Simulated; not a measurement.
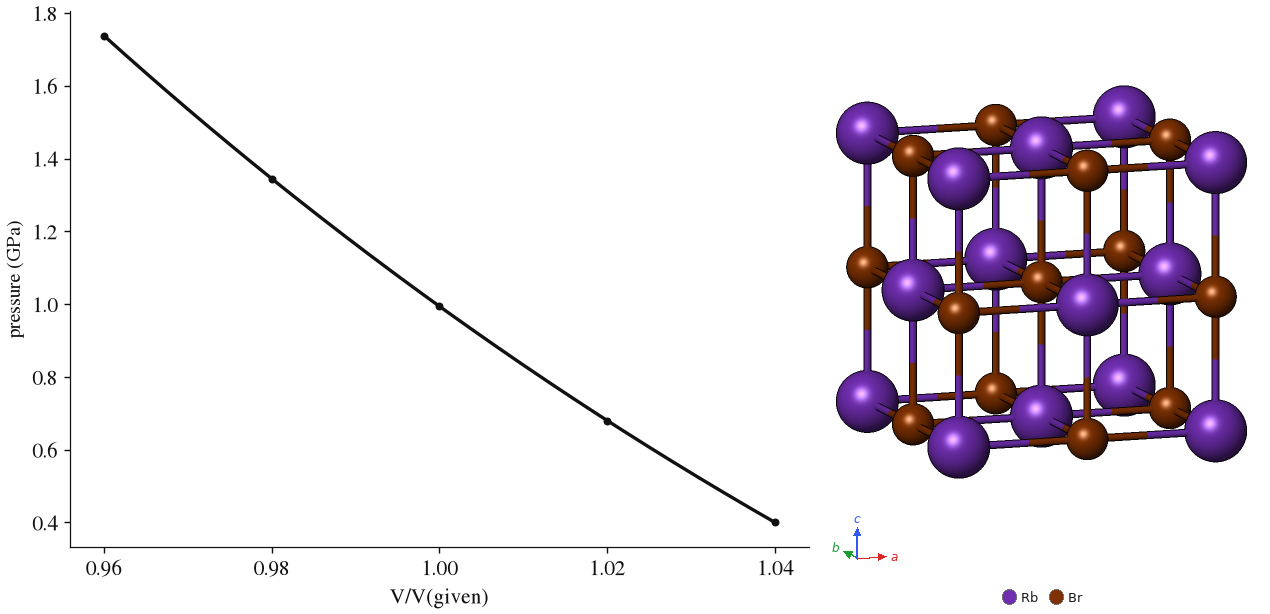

Plotted: pressure against V/V(given) for RbBr, space group Fm-3m (No. 225). The conventional cell is drawn beside the plot.

Cell as given: a = 4.847 Å, b = 4.847 Å, c = 4.847 Å, α = 60.00°, β = 60.00°, γ = 60.00°; 2 atoms.

Computed with an electronic-structure code: periodic Kohn-Sham DFT of a crystal at fixed atoms, scaled to the stated factor times the given cell; pressure positive in compression. Level: PBE.

- method: frozen-core PAW
- relativity: scalar
- k mesh: 7×7×7
- occupations: Fermi–Dirac
- smearing width: 0.03 eV
- wave cutoff: 420 eV
- PAW set: soft_2

V(given) is 40.27 Å³/atom.

The numbers behind the figure:

```csv
V/V(given),pressure (GPa)
0.96,1.738
0.98,1.345
1.00,0.994
1.02,0.680
1.04,0.400
```

Limits of the calculation: the volumes run don't bracket the minimum of the energy, so any equilibrium value is extrapolated.

Timing: 5 timed runs behind this (inputs of 2 atoms) needed 1.6 to 11 s of wall time each (median 1.7 s), on one thread (processor not recorded). The program was a development build.
